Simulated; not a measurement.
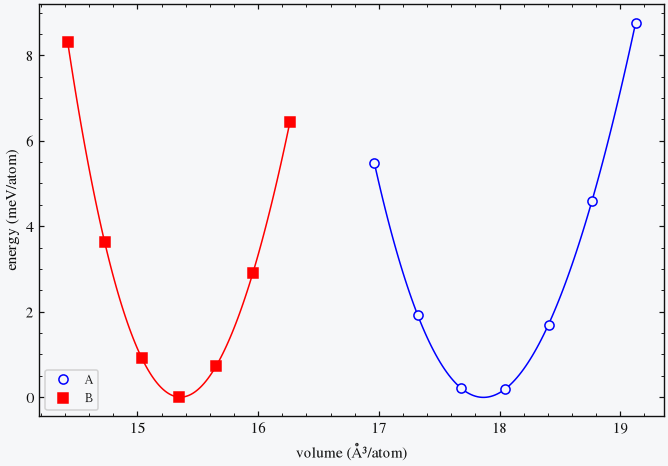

The figure compares two calculations of the energy against volume, each curve from its own zero. The first is for Li₂Se, space group Fm-3m (No. 225).

The cell holds 3 atoms.

Computed with an electronic-structure code: plane-wave DFT, no spin polarisation; energies at scaled volumes of the given cell, shape and fractions fixed, counted from the fit's minimum, third-order Birch-Murnaghan fit. Level: r2SCAN.

```
       setting        value
        k mesh        8×8×8
   occupations  Fermi–Dirac
smearing width      0.05 eV
    potentials   built-in PAW
   wave cutoff       500 eV
density cutoff      2000 eV
```

In the second, Se is replaced by S on all its sites, which gives Li₂S in the same structure.

Question: Which of A and B is the second calculation, and what did the change do?

Answer: B. The equilibrium volume falls from 17.87 to 15.36 Å³/atom (−14 %) and the bulk modulus rises from 35.3 to 42.3 GPa (+20 %).

V0 and the bulk modulus come from third-order Birch–Murnaghan fits.

Of two timed runs behind this (r2SCAN equation of state; inputs of 3 atoms), the shorter took 10 s of wall time and the longer 16 s, on 2 threads of Arm Neoverse V1. The hosts were shared with other jobs. The program was a development build.
